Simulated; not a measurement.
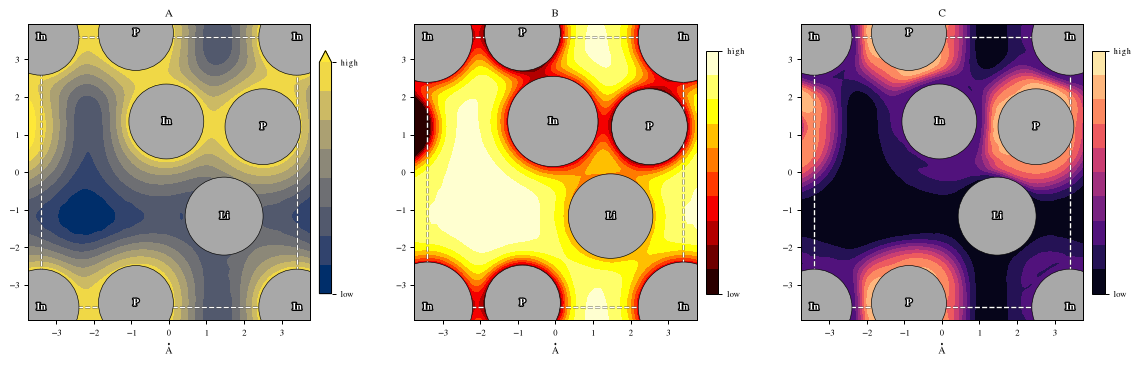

LiIn6P6 (cell charge +1, with a compensating background) (cell with a defect): 3 fields on the (001) plane of the calculation cell, with unlabelled colour scales. Grey discs cover the atomic cores.

Computed with DFT PBEsol, scalar-relativistic, plane waves, PAW.

Question: Match the panels to the quantities (electron localisation function, electrostatic potential energy of an electron and valence pseudo-density).

Answer: Panel A: valence pseudo-density. Panel B: electrostatic potential energy of an electron (low next to the atoms, rising into the space between them). Panel C: electron localisation function. From the grid: In–P (2.49 Å): ρ at the midpoint is about 0.49 e/Å³; the ELF peaks at about 0.90 in the valence shell of P, 0.8 Å from its nucleus, and is about 0.55 at the midpoint. Li–P (2.59 Å): ρ is about 0.22 e/Å³ halfway; the ELF peaks at about 0.80 in the valence shell of P, 0.9 Å from its nucleus, and is about 0.65 at the midpoint.

A run of the PBEsol relaxation behind this (13 atoms in its input) took 12 s (wall time) on 4 threads of Intel Xeon at 2.6 GHz (Ice Lake), with a peak memory of 0.93 GiB. The host was shared, and the program was a development build.
